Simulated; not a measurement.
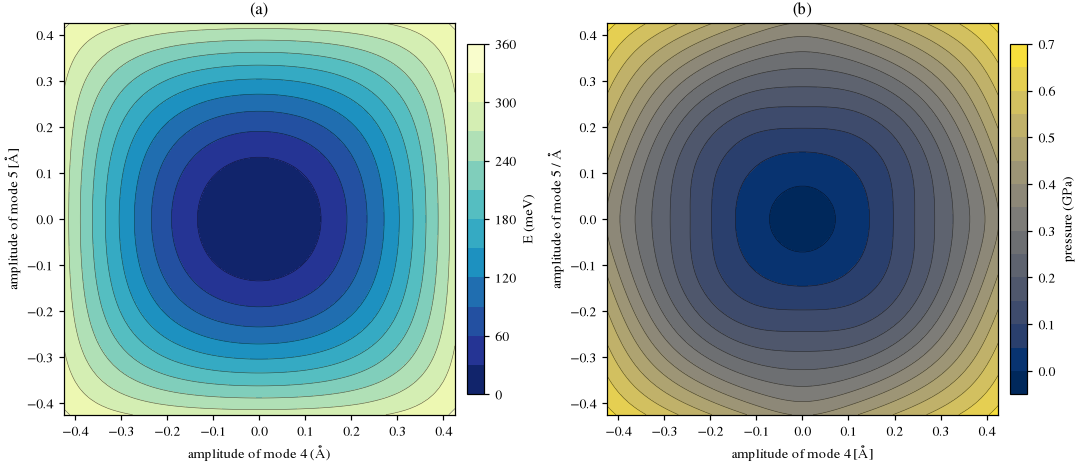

Li (Fm-3m, No. 225; 2 atoms in the cell). 
- The energy is mapped over two normal modes frozen in (zone-centre modes of the 2-atom cell of this scan, which folds in the wave vector (0, 1/2, 1/2) of the primitive cell).
- First axis: amplitude of mode 4 (255 cm⁻¹), largest displacement. Second axis: amplitude of mode 5 (255 cm⁻¹), largest displacement.
- Nothing is relaxed (the cell and all other modes fixed).
- The scan uses a 9 × 9 grid; 15 points were computed and 66 follow by symmetry.
- Points are written as (first, second).
- Energies: meV per cell, counted from the lowest grid point.
- Method: DFT PBEsol+D3(BJ), scalar-relativistic, plane waves, PAW. Settings: cutoff 520 eV, k-mesh 16×16×10 in the order of the run's cell vectors, gaussian smearing 0.15 eV, no spin polarisation.

Panel (a) is the energy and panel (b) the computed pressure on the same grid.

The picture shows filled contours. Between grid points the surface is interpolated.

How does the pressure vary over the map, and what is it at the lowest grid point?

Answer. It runs from −0.02 GPa at (0.000 Å, 0.000 Å) to 0.67 GPa at (−0.425 Å, −0.425 Å). At the lowest grid point, (0.000 Å, 0.000 Å), it is −0.02 GPa.

Cost: the run behind this (2 atoms in its input) took 4.7 min of wall time on one thread of Arm Neoverse N1. The command was `dft run input.yaml --threads 1 --pin off --max-ram 2048MiB --backend cpu --events-out ev --progress --plain --runs-dir out`. The host was shared, so the time is rough. The program was a development build.
